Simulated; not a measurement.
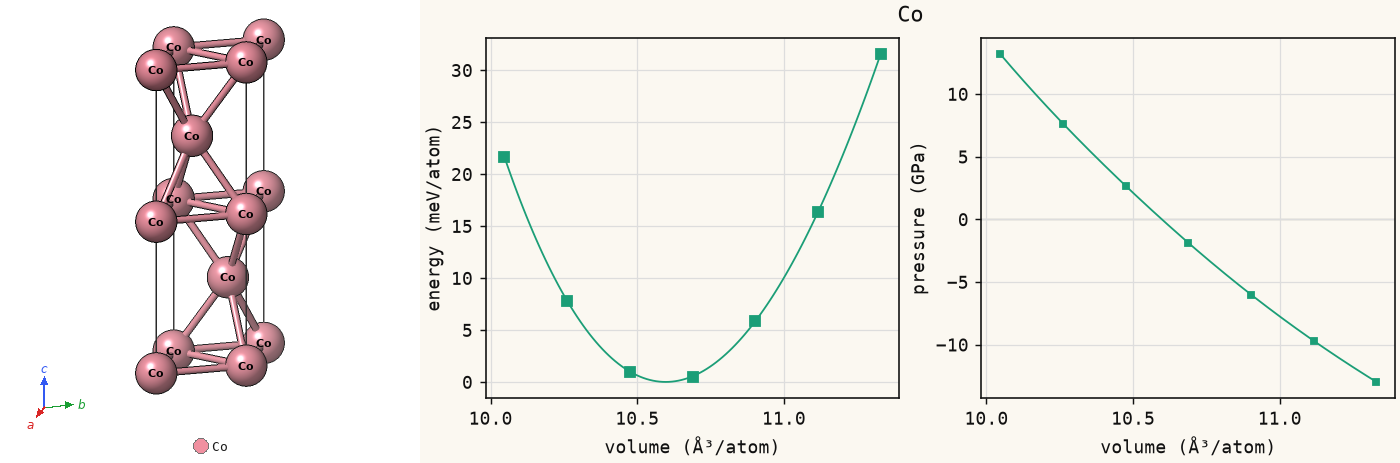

The plot gives the computed energy and pressure against volume for Co, space group P6_3/mmc (No. 194). The conventional cell is drawn beside the plot.

Structure:
```cif
data_structure
_symmetry_space_group_name_H-M 'P 1'
_symmetry_Int_Tables_number 1
_cell_length_a 2.4706
_cell_length_b 2.4706
_cell_length_c 8.0882
_cell_angle_alpha 90.000
_cell_angle_beta 90.000
_cell_angle_gamma 120.000
_cell_volume 42.75
loop_
_atom_site_label
_atom_site_type_symbol
_atom_site_fract_x
_atom_site_fract_y
_atom_site_fract_z
_atom_site_occupancy
Co1 Co 0.66667 0.33333 0.75000 1
Co2 Co 0.00000 0.00000 0.50000 1
Co3 Co 0.33333 0.66667 0.25000 1
Co4 Co 0.00000 0.00000 0.00000 1
```

Calculation: plane-wave DFT, collinear spins; energies at scaled volumes of the given cell, shape and fractions fixed, counted from the fit's minimum, third-order Birch-Murnaghan fit. Level: PBE with D3(BJ), collinear spin.

- k mesh: 12×12×4
- occupations: Fermi–Dirac
- smearing width: 0.05 eV
- potentials: built-in PAW
- wave cutoff: 420 eV
- density cutoff: 1680 eV

Give the fitted equation-of-state parameters.

A third-order Birch–Murnaghan fit gives V0 = 10.60 Å³/atom, B0 = 223 GPa and B′ = 3.9.

How does the pressure vary with volume?

It falls from 13.18 GPa at volume 10.05 Å³/atom to −12.98 GPa at 11.33 Å³/atom, and changes sign near 10.60 Å³/atom.

Limits of the calculation: the atomic fractions, and in a volume scan the shape, are frozen while scaling, which makes layered, chain and framework solids too stiff.

The computed values:

```csv
volume (Å³/atom),energy (meV/atom),pressure (GPa)
10.05,21.62,13.18
10.26,7.83,7.64
10.47,1.00,2.67
10.69,0.51,-1.88
10.90,5.84,-6.01
11.12,16.37,-9.70
11.33,31.54,-12.98
```

Time and hardware: the PBE+D3(BJ) equation of state behind this (4 atoms in its input) took 90 s of wall time on 2 threads of Arm Neoverse V1. The host was shared, and the program was a development build.
